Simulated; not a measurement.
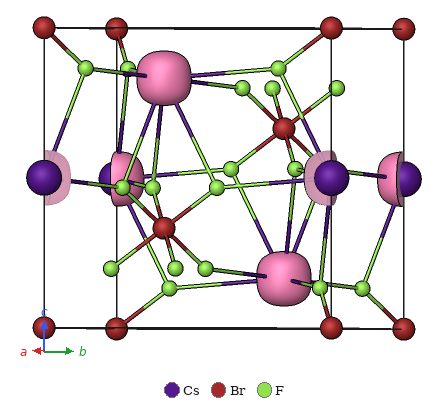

Bond-valence mismatch map for Cs+ in CsBrF6 in space group R-3: the pink surface encloses the points where |V − 1| < 0.3 v.u. (1×1×1 cells, view from a free direction). Pale faces close the region where the drawn box cuts it.

At each point the valence sum V of a Cs+ ion is computed from the anions within 5 Å (s = exp((R0 − d)/b), R0 fitted to published crystal structures with b = 0.37 Å; R0: Cs+–F 2.283 Å). Points too close to the other cations are excluded (3.0 Å from Br). The other Cs+ ions are ignored. This is an empirical screen for pathways, not an energy calculation.

Origin of the cell: the end point of a relaxation with DFT PBE, scalar-relativistic, plane waves, PAW.

```yaml
crystal:
  lattice:
    - [8.25311, 0.00000, 0.00000]
    - [-4.12656, 7.14741, 0.00000]
    - [0.00000, 0.00000, 8.28686]
  atoms:
    - { symbol: Cs, position: [0.00000, 0.00000, 0.50000] }
    - { symbol: Br, position: [0.00000, 0.00000, 0.00000] }
    - { symbol: F, position: [0.45205, 0.23958, 0.46805] }
    - { symbol: F, position: [0.78753, 0.54795, 0.46805] }
    - { symbol: F, position: [0.76042, 0.21247, 0.46805] }
    - { symbol: F, position: [0.54795, 0.76042, 0.53195] }
    - { symbol: F, position: [0.21247, 0.45205, 0.53195] }
    - { symbol: F, position: [0.23958, 0.78753, 0.53195] }
    - { symbol: Cs, position: [0.66667, 0.33333, 0.83333] }
    - { symbol: Br, position: [0.66667, 0.33333, 0.33333] }
    - { symbol: F, position: [0.11872, 0.57292, 0.80139] }
    - { symbol: F, position: [0.45420, 0.88128, 0.80139] }
    - { symbol: F, position: [0.42708, 0.54580, 0.80139] }
    - { symbol: F, position: [0.21462, 0.09375, 0.86528] }
    - { symbol: F, position: [0.87913, 0.78538, 0.86528] }
    - { symbol: F, position: [0.90625, 0.12087, 0.86528] }
    - { symbol: Cs, position: [0.33333, 0.66667, 0.16667] }
    - { symbol: Br, position: [0.33333, 0.66667, 0.66667] }
    - { symbol: F, position: [0.78538, 0.90625, 0.13472] }
    - { symbol: F, position: [0.12087, 0.21462, 0.13472] }
    - { symbol: F, position: [0.09375, 0.87913, 0.13472] }
    - { symbol: F, position: [0.88128, 0.42708, 0.19861] }
    - { symbol: F, position: [0.54580, 0.11872, 0.19861] }
    - { symbol: F, position: [0.57292, 0.45420, 0.19861] }
```

> How are the low-mismatch regions connected (counting the regions that come within 0.6 Å of a Cs site)?

No path at this level: the regions are isolated pockets that do not connect across cells.

> At which mismatch do paths open?

No path opens below 0.7 v.u. These are grid estimates, good to about 0.1 v.u.

> What is the valence sum at the Cs sites themselves?

0.75 v.u., against the formal 1.

Run time: a run of the PBE cell relaxation behind this (8 atoms in its input) took 54 s of wall time on 4 threads of Arm Neoverse V2, with a peak memory of 0.6 GiB. The command was `dft run input.yaml --threads 4 --pin off --max-ram 9216MiB --backend cpu --events-out ev --progress --plain --runs-dir out`. The host was shared with other jobs. The program was a development build.
